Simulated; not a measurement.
# Run report: Zr₁₈HS₃₆ (charge +1), single-point calculation (part 3 of 3)

Zr₁₈HS₃₆ (defect cell, 55 atoms in the cell, total charge +1); DFT PBE, scalar-relativistic, plane waves, PAW, spin-polarised; cutoff 420 eV, 3×3×1 k-mesh, Gaussian smearing of 0.05 eV, collinear spins. The structure derives from a Materials Project entry.

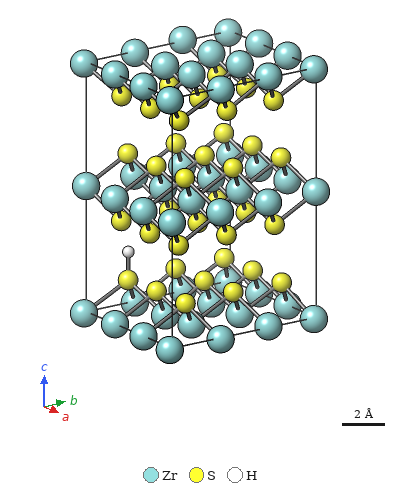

**Figure 1.** The input geometry (ball-and-stick view of the cell of the calculation, seen slightly off an axis). An atom can appear more than once, as a periodic image.

### Key numbers

```csv
quantity,value
outcome,converged
electrons treated,432
free energy,−107890.1383 eV
Fermi energy,6.936 eV
gap on the k-point mesh,0.89 eV
net moment of the cell,0.00 μB
integrated absolute moment,0.00 μB
largest force (length of the vector),0.109 eV/Å
hardware,"8 threads of Arm Neoverse N1, 98 GiB of memory available, shared host"
wall time,6.9 min (CPU time 52 min)
peak memory,12 GiB
```

### Remarks

The program warns: starting moments were lost or changed. The cell is charged and computed with a neutralising background, so its energy and pressure depend on the cell and aren't those of a real crystal.
